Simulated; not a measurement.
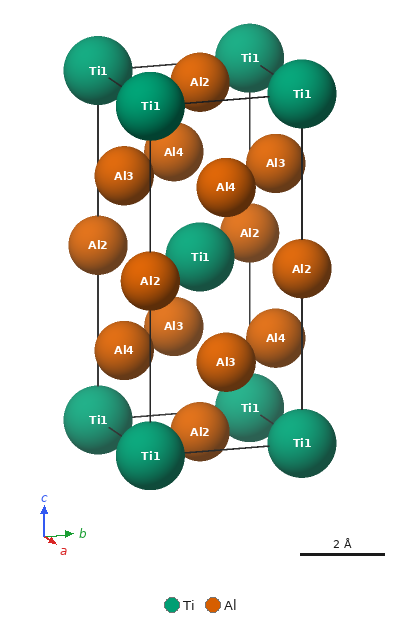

**Figure 1.** The starting structure (spheres-only view of the cell 2 times as large as that of the calculation, set on its symmetry axes, seen slightly off an axis; atoms are numbered from 1 in the order of the input). An atom can appear more than once, as a periodic image.

## Run report: TiAl$_{3}$, geometry relaxation

- system: TiAl$_{3}$ (I4/mmm, 4 atoms in the cell)
- method: DFT PBE, scalar-relativistic, plane waves, PAW, no spin polarisation

The structure derives from a Materials Project entry. It belongs to a series of runs on one base structure; here: relaxed at -1 GPa. Figures and captions count atoms from 1; the log counts them from 0 in places.

### Input file
```yaml
crystal:
  lattice:
    - [-1.9288880648, 1.9288880648, 4.3253405011]
    - [1.9288880648, -1.9288880648, 4.3253405011]
    - [1.9288880648, 1.9288880648, -4.3253405011]
  atoms:
    - { symbol: Ti, position: [0.0, 0.0, 0.0] }
    - { symbol: Al, position: [0.5, 0.5, 0.0] }
    - { symbol: Al, position: [0.75, 0.25, 0.5] }
    - { symbol: Al, position: [0.25, 0.75, 0.5] }
basis:
  ecutwfc: 420
kpoints:
  mp_grid: { grid: [16, 16, 16] }
hamiltonian:
  xc: pbe
scf:
  occupations: { method: gaussian, width: 0.1 }
output:
  forces: true
  stress: true
  eigenvalues: true
  write_density: true
  write_potential: true
  elf: true
  volumetric_format: npy
relax:
  adjacent_minimum: "off"
  f_tol: 0.008
  max_steps: 50
  cell: { stress_tol: 0.08, p_target: -1.0 }
```

Run on 1 thread of Arm Neoverse V2, 24 GiB of memory available, shared host.

Launch command:
```bash
dft run input.yaml --threads 1 --pin off --max-ram 2560MiB --backend cpu --events-out ev --progress --plain --runs-dir out
```

### Log
```
Engine: dft, aarch64-unknown-linux-gnu
Pseudopotentials: kind: paw
Pseudopotential: Ti, paw, valence charge 12, recommended cutoff 420 eV (normal), Ti.paw
Pseudopotential: Al, paw, valence charge 3, recommended cutoff 420 eV (normal), Al.paw
Functional definition: PBE
  parameter kappa = 0.804
  parameter beta = 0.06672455060314922
  exchange = pbe_x(kappa = kappa, mu = beta*pi^2/3)
  correlation = pbe_c(beta = beta)
Crystal: 4 atoms, lattice volume = 64.372 Å³
Basis set: ecut = 420 eV, 1299 PW (Γ), exchange–correlation on 72×72×72 points (8 copies of the dense FFT grid, shifted against one another)
Bands: 15, of which v1, the nominal top of the filled ones, is band 11 counted from 1 (10 counted from 0)
Symmetry: 16 space group operations
Space group: I4/mmm (ITA 139), of the structure as read, at distance tolerance 4.0e-5 Å
k-points: 349 of 4096
Non-local potential: Ti, projectors of the file, l = 0: 3, l = 1: 2, l = 2: 3, l = 3: 1
Non-local potential: Al, projectors of the file, l = 0: 2, l = 1: 2, l = 2: 1
PAW form: soft (Blöchl's): semilocal exchange-correlation on the pseudo side does not see the compensation charge
PAW one-centre angular grid: Ti, 590 points (default); XC on 64 Gauss nodes
PAW one-centre angular grid: Al, 110 points (default); XC on 64 Gauss nodes
Initial density: superposition of atomic densities (neutral atoms: chi_scale 0, normalization atom), corrected by the library's trained network
Initial wavefunctions: pseudopotential atomic-orbital guess
Functional: x = pbe(κ = 0.804, μ = 0.2195149727645171), c = pbe(β = 0.06672455060314922)
SCF iter   1: F=—  HF=-4113.765460 eV  |F-HF|=—  |Δ(HF+E_count)|=         —  Δρ=3.38e-3  dr2=1.07e-2  ethr=1.77e-3  ⟨swp⟩=5.4  Hψ=30129  notcnv=0
preconditioner: auto → Kerker (q_TF=auto, 2.264 Å⁻¹)  [metal: Δε(μ)=0.007 eV  Ē_g=5.448 eV  σ=0.100 eV  W_gap=0.04  n_scr=10 (ndim 8)  ℏωp=16.7 eV  f_vac=0.000  D(μ)=1.75/eV (n_scr^D=10)]
SCF iter   2: F=—  HF=-4113.764160 eV  |F-HF|=—  |Δ(HF+E_count)|=   1.30e-3  Δρ=1.63e-3  dr2=2.35e-3  ethr=5.09e-5  ⟨swp⟩=1.0  Hψ=8027  notcnv=0
SCF iter   3: F=—  HF=-4113.763895 eV  |F-HF|=—  |Δ(HF+E_count)|=   2.65e-4  Δρ=3.20e-4  dr2=6.69e-5  ethr=1.12e-5  ⟨swp⟩=2.0  Hψ=6007  notcnv=0
SCF iter   4: F=—  HF=-4113.763899 eV  |F-HF|=—  |Δ(HF+E_count)|=   3.83e-6  Δρ=4.23e-5  dr2=1.37e-6  ethr=3.19e-7  ⟨swp⟩=2.3  Hψ=7380  notcnv=0
iter 5 did not close the SCF: its close was put off for the readings that it lacked (scf_convergence_deferred on its scf_iter line)
SCF iter   5: F=-4113.763899 eV  HF=-4113.763899 eV  |F-HF|=5.82e-9  |Δ(HF+E_count)|=   2.12e-7  Δρ=8.70e-6  dr2=3.67e-8  ethr=6.53e-9  ⟨swp⟩=2.2  Hψ=7423  notcnv=0
SCF iter   6: F=-4113.763899 eV  HF=-4113.763899 eV  |F-HF|=1.20e-9  |Δ(HF+E_count)|=   1.19e-9  Δρ=1.61e-6  dr2=2.19e-9  ethr=1.75e-10  ⟨swp⟩=5.4  Hψ=26797  notcnv=0
the search or the solves at the SCF's close seem to have found levels that the self-consistency loop had missed (the run counts 2). By its estimate they hold under 1e-12 electrons; where the run keeps them, the occupations were computed again with them
SCF 1 converged in 6 iterations: F = -4113.763899 eV  dr2 = 2.19e-9
  greatest PAW one-centre occupation: 0.999 electrons in one spin orbital (limit 2), on the Ti atom at site 0 (counted from 0), in its partial waves of l = 0
relax step   1: F+E_penalty+E_count = -4113.76389897 eV  Δ(F+E_penalty+E_count) = +0.000e0 eV  max|allowed force component| = 2.255e-17 eV/Å  Δτ_max = 0.0000 Å  P = -1.016 GPa  Ω = 64.372 Å³  (6 SCF iters, dr2 threshold 1.00e-7 eV, accepted)
Initial density: handed on by an earlier stage of this run
Initial wavefunctions: pseudopotential atomic-orbital guess (no wavefunctions were taken with the density)
iter 1 solved again at ethr=7.15e-8 eV; its pass at ethr=3.10e-3 eV (dr2=1.50e-5 eV) is discarded
SCF iter   1: F=—  HF=-4113.763886 eV  |F-HF|=—  |Δ(HF+E_count)|=         —  Δρ=1.62e-6  dr2=2.39e-9  ethr=7.15e-8  ⟨swp⟩=2.5  Hψ=42905  notcnv=0
eigensolver tolerance schedule: the retry pair's looser diagonalisation over-reported the residual by 6290.66 of it (diagonalisation noise at 0.17 of the residual, at the tolerance the schedule requests for it); recorded, not acted on — ethr = c·dr2/N_el stays at c = 1.0e-1
preconditioner: auto → Kerker (q_TF=auto, 2.264 Å⁻¹)  [metal: Δε(μ)=0.010 eV  Ē_g=5.425 eV  σ=0.100 eV  W_gap=0.06  n_scr=10 (ndim 8)  ℏωp=16.7 eV  f_vac=0.000  D(μ)=1.77/eV (n_scr^D=10)]
SCF iter   2: F=—  HF=-4113.763899 eV  |F-HF|=—  |Δ(HF+E_count)|=   1.30e-5  Δρ=9.27e-7  dr2=6.52e-10  ethr=1.14e-11  ⟨swp⟩=2.1  Hψ=8465  notcnv=0
iter 3 did not close the SCF: its close was put off for the readings that it lacked (scf_convergence_deferred on its scf_iter line)
SCF iter   3: F=-4113.763899 eV  HF=-4113.763899 eV  |F-HF|=1.46e-11  |Δ(HF+E_count)|=  2.73e-12  Δρ=2.31e-7  dr2=4.15e-11  ethr=3.11e-12  ⟨swp⟩=1.3  Hψ=5534  notcnv=0
iter 4 did not close the SCF: its close was put off for the readings that it lacked (scf_convergence_deferred on its scf_iter line)
SCF iter   4: F=-4113.763899 eV  HF=-4113.763899 eV  |F-HF|=2.73e-12  |Δ(HF+E_count)|=  1.82e-12  Δρ=7.26e-8  dr2=3.08e-12  ethr=1.00e-12  ⟨swp⟩=1.0  Hψ=5235  notcnv=0
iter 5 did not close the SCF: its close was put off for the readings that it lacked (scf_convergence_deferred on its scf_iter line)
SCF iter   5: F=-4113.763899 eV  HF=-4113.763899 eV  |F-HF|=0.00e0  |Δ(HF+E_count)|=  1.82e-12  Δρ=1.81e-8  dr2=2.35e-13  ethr=1.00e-12  ⟨swp⟩=1.0  Hψ=5235  notcnv=0
iter 6 did not close the SCF: its close was put off for the readings that it lacked (scf_convergence_deferred on its scf_iter line)
SCF iter   6: F=-4113.763899 eV  HF=-4113.763899 eV  |F-HF|=9.09e-13  |Δ(HF+E_count)|=  9.09e-13  Δρ=5.54e-9  dr2=2.37e-14  ethr=1.00e-12  ⟨swp⟩=1.0  Hψ=5235  notcnv=0
SCF iter   7: F=-4113.763899 eV  HF=-4113.763899 eV  |F-HF|=0.00e0  |Δ(HF+E_count)|=    0.00e0  Δρ=1.30e-9  dr2=1.18e-15  ethr=1.00e-12  ⟨swp⟩=2.0  Hψ=15182  notcnv=0
SCF 2 converged in 7 iterations: F = -4113.763899 eV  dr2 = 1.18e-15
relax step   2: F+E_penalty+E_count = -4113.76389898 eV  Δ(F+E_penalty+E_count) = -1.094e-9 eV  max|allowed force component| = 1.388e-17 eV/Å  Δτ_max = 0.0000 Å  P = -1.016 GPa  Ω = 64.372 Å³  stress off target by 2.86e-2 GPa  SCF on the basis re-selected at this cell (its energy is not comparable with the rows above)  (7 SCF iters)
```

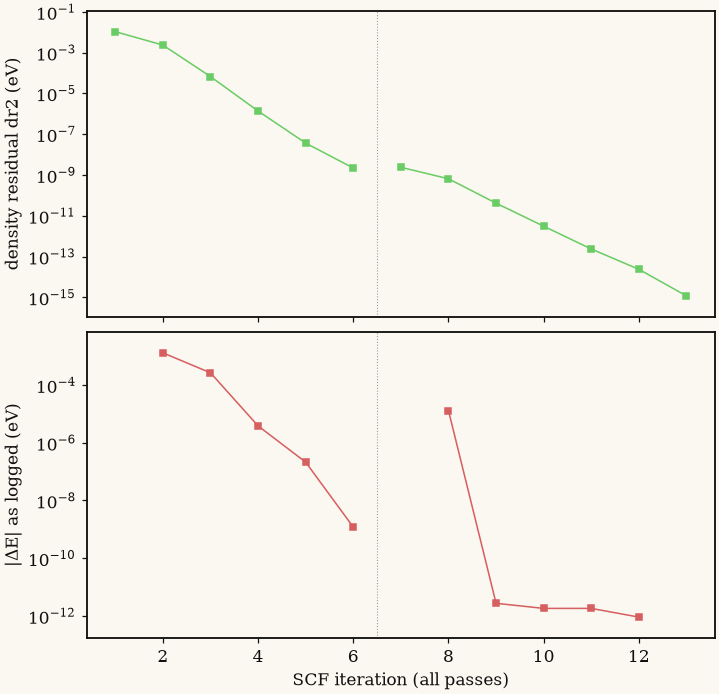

**Figure 2.** Convergence of the self-consistent field: density residual dr2 and size of the energy change against the SCF iteration. The dotted lines part the SCF passes of the relaxation: geometry steps, rejected trials and re-solves on a re-selected basis. The passes take 6 and 7 iterations.

```
basis re-selected at this cell: Δ(F+E_penalty+E_count) = -1.094e-9 eV, ΔP = +0.000 GPa vs the last step (what re-selecting the basis moved, of the pressure what is left beyond the Pulay correction that the steps carried, after the strain that the cell walked since its last selection, with what the two solves' SCF thresholds leave and, on support functions, any second-order correction that the steps lacked; it is no measure of the basis error at this ecutwfc). This SCF's stress stands 2.86e-2 GPa from its target on what of the cell is left free (relax.cell.stress_tol is 8.00e-2 GPa) and its largest allowed force component is 1.39e-17 eV/Å (relax.f_tol is 8.00e-3 eV/Å): within both
SCF converged after 7 iterations
Free energy (F): -4113.763899 eV
Harris-Foulkes:  -4113.763899 eV  (|F-HF|=0.00e0)
Internal energy: -4113.755069 eV  (E = F + TS)
E sigma→0 (E₀):  -4113.759484 eV
Entropy (-TS):   -0.008830 eV (-2.207 meV/atom)
Fermi energy:    9.382188 eV
--- Per-component energies (eV) ---
  E_band       = -156.894340
  E_kinetic    = 342.324224
  E_local      = -1201.431463  (includes V_loc(G=0)·N_el)
  E_nonlocal   = 40.061544
  E_hartree    = 527.522223
  E_xc         = -217.555188
  E_vxc        = -209.994665  (∫ρ·V_xc dr)
  E_paw        = -2450.518796  (= ΣΔE_a)
  E_vpaw       = -182.898542  (= ΣTr[D̂ρ^β])
  E_aug_tail   = 0.000119  (compensation charges beyond the density's cutoff)
  E_ewald      = -1154.157732
  E_smearing   = -0.008830  (= −TS)
  E_closure    = -0.000000  (closes the sum)
  Σ components = -4113.763899   (vs F -4113.763899, Δ=0.00e0)
--- Forces (eV/Å), atoms counted from 1 ---
  atom   1  Ti     0.00000000    -0.00000000    -0.00000000
  atom   2  Al    -0.00000000    -0.00000000     0.00000000
  atom   3  Al     0.00000000    -0.00000000     0.00000000
  atom   4  Al    -0.00000000    -0.00000000    -0.00000000
  max |Σ_I F_I| component: 3.12e-17 eV/Å
--- Stress (GPa, compression-positive) ---
       -1.028579       0.000000       0.000000
        0.000000      -1.028579      -0.000000
        0.000000      -0.000000      -0.991090
  P = ⅓ Tr σ = -1.0161 GPa (-10.161 kbar)
--- Band table (eV; the first three rows and the last of 349) ---
  k-point 0: bands = ["-47.1273", "-23.4411", "-23.4411", "-23.3654", "-0.5955", "6.5268", "6.7808", "8.0250", "8.1793", "8.1793", "10.1903", "11.0707", "11.0707", "11.6040", "11.6678"]
  k-point 1: bands = ["-47.1272", "-23.4420", "-23.4419", "-23.3653", "-0.5154", "6.5943", "6.7382", "7.9186", "7.9327", "8.1688", "9.8150", "11.1595", "11.1901", "11.4481", "11.9114"]
  k-point 2: bands = ["-47.1269", "-23.4447", "-23.4441", "-23.3649", "-0.2766", "6.6154", "6.7849", "7.3435", "7.7063", "8.1455", "9.0655", "11.2651", "11.3391", "11.3480", "12.2661"]
  k-point 348: bands = ["-47.1272", "-23.4413", "-23.4413", "-23.3679", "0.9908", "1.8778", "7.4192", "8.4531", "8.4531", "9.1537", "10.0756", "10.0756", "10.3026", "12.3990", "13.9122"]
--- Relaxed structure (1 steps of the walk, 1 accepted, 1 SCFs on fresh bases) ---
  F+E_penalty+E_count = -4113.76389898 eV   max|allowed force component| = 1.388e-17 eV/Å   (the final SCF, on the basis selected at the relaxed cell)
  cell:  # Å, volume = 64.3716 Å³
    - [-1.9288880648, 1.9288880648, 4.3253405011]
    - [1.9288880648, -1.9288880648, 4.3253405011]
    - [1.9288880648, 1.9288880648, -4.3253405011]
  atoms:
    - { symbol: Ti, position: [0.0, 0.0, 0.0] }
    - { symbol: Al, position: [0.5000000000000001, 0.5000000000000001, 0.0] }
    - { symbol: Al, position: [0.7500000000000002, 0.25, 0.5000000000000001] }
    - { symbol: Al, position: [0.25, 0.7500000000000002, 0.5000000000000001] }
```

### Trajectory as extended XYZ (Å, eV, eV/Å), 2 frames, from step=1 to step=2
```
4
Lattice="-1.9289 1.9289 4.3253 1.9289 -1.9289 4.3253 1.9289 1.9289 -4.3253" Properties=species:S:1:pos:R:3:forces:R:3 step=1 energy=-4113.76390 pressure_GPa=-1.02
Ti    0.0000    0.0000    0.0000    0.0000   0.0000   0.0000
Al    0.0000    0.0000    4.3253    0.0000   0.0000   0.0000
Al    0.0000    1.9289    2.1627    0.0000   0.0000   0.0000
Al    1.9289    0.0000    2.1627    0.0000   0.0000   0.0000
4
Lattice="-1.9289 1.9289 4.3253 1.9289 -1.9289 4.3253 1.9289 1.9289 -4.3253" Properties=species:S:1:pos:R:3:forces:R:3 step=2 energy=-4113.76390 pressure_GPa=-1.02
Ti    0.0000    0.0000    0.0000    0.0000   0.0000   0.0000
Al    0.0000    0.0000    4.3253    0.0000   0.0000   0.0000
Al    0.0000    1.9289    2.1627    0.0000   0.0000   0.0000
Al    1.9289    0.0000    2.1627    0.0000   0.0000   0.0000
```

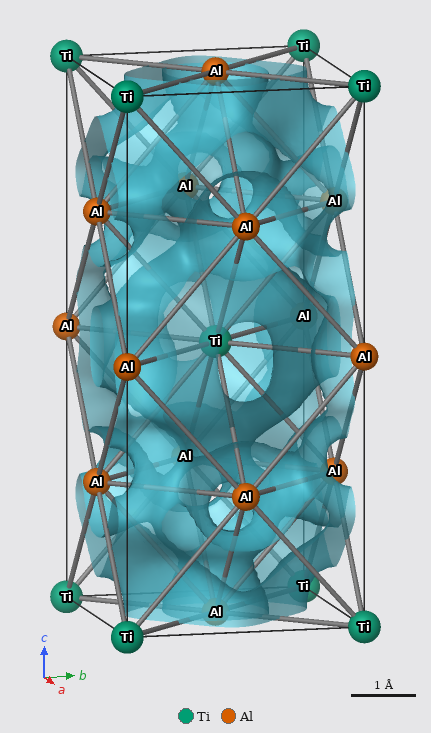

**Figure 3.** Isosurface of the ELF at 0.55 (cyan), seen slightly off an axis. Only the valence region is drawn (cores and ρ < 0.01 e/Å³ removed). Sticks mark near contacts. The outline is the cell set on symmetry axes. Al–Al (2.73 Å): the ELF peaks at about 0.70 between the atoms. In a PAW calculation such maps are meaningful between the atoms, not at the nuclei.

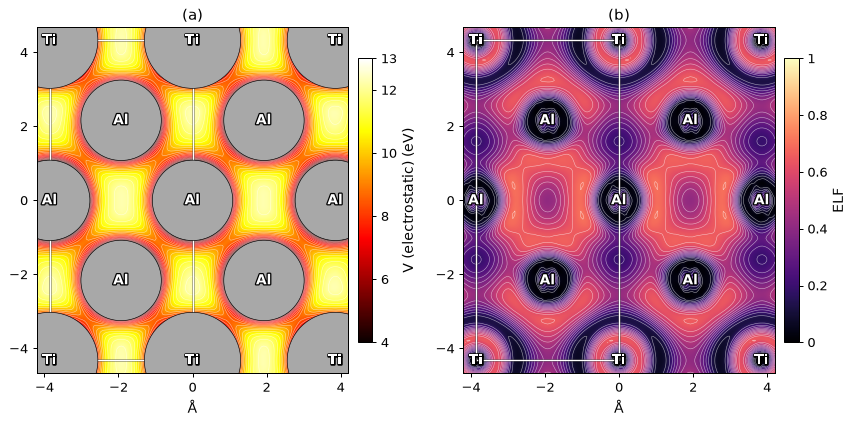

**Figure 4.** (a) electrostatic potential (local pseudopotential plus Hartree) felt by an electron; (b) ELF on the (010) plane of the conventional cell. Grey discs, where drawn, cover atomic cores. The section cuts through Ti and Al sites. Ti–Al (2.90 Å): the ELF is about 0.40 at the midpoint, which marks nearly free electrons, as in a simple metal. Al–Al (2.90 Å): the ELF peaks at about 0.60 between the atoms. The strong features right at Ti lie inside the PAW spheres (semicore, d or f shells) and say nothing about bonding. Outside the cores the potential energy rises away from the atoms and is highest about 1.9 Å from the nearest atoms; outside the discs it spans about 8 eV, and its zero is arbitrary.

### Key numbers

| quantity | value |
| --- | --- |
| outcome | converged |
| space group (tolerance 0.01 Å) | I4/mmm (139) |
| electrons treated | 21 |
| free energy | −4113.7639 eV |
| Fermi energy | 9.382 eV |
| gap on the k-point mesh | none (metallic) |
| pressure | −1.02 GPa |
| final volume | 64.37 Å³ |
| largest force (length of the vector) at the end | under 0.001 eV/Å |
| final cell | a = 5.114 Å, b = 5.114 Å, c = 5.114 Å, α = 135.68°, β = 135.68°, γ = 64.48° |
| wall time | 47 s |
| peak memory | 0.6 GiB |
